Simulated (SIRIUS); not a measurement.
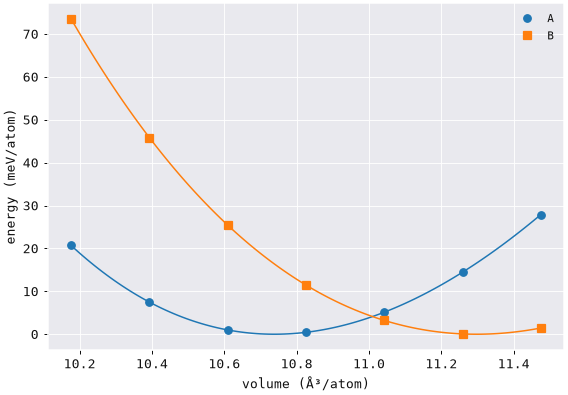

The figure compares two calculations of the energy against volume, each curve from its own zero. The first is for CuNi, space group R-3m (No. 166).

The cell holds 2 atoms.

Computed with SIRIUS 7.12.0: all-electron LAPW DFT, collinear spins; energies at scaled volumes of the given cell, shape and fractions fixed, counted from the fit's minimum, third-order Birch-Murnaghan fit. Level: PBEsol, collinear spin.

```
         setting                                                              value
          k mesh                                                           12×12×12
     occupations                                                        Fermi–Dirac
  smearing width                                                            0.05 eV
      potentials                                               all electron FP LAPW
program settings  basis apw+lo standard, gk cutoff 3.91 1/bohr, pw cutoff 20 1/bohr
```

In the second, the level changes from PBEsol to PBE.

Q: Which of A and B is the second calculation, and what did the change do?

A: B. The equilibrium volume rises from 10.74 to 11.30 Å³/atom (+5.2 %) and the bulk modulus falls from 202 to 171 GPa (−15 %).

For both, limits of the calculation: the atomic fractions, and in a volume scan the shape, are frozen while scaling, which makes layered, chain and framework solids too stiff.

V0 and the bulk modulus come from third-order Birch–Murnaghan fits.

Wall-clock times with 2 atoms in the input: PBE equation of state, 34 min on one thread of Arm Neoverse V2; PBEsol equation of state, 34 min on one thread of Arm Neoverse V1. Each time covers all that its run computed. The hosts were shared with other jobs, which can slow a run.
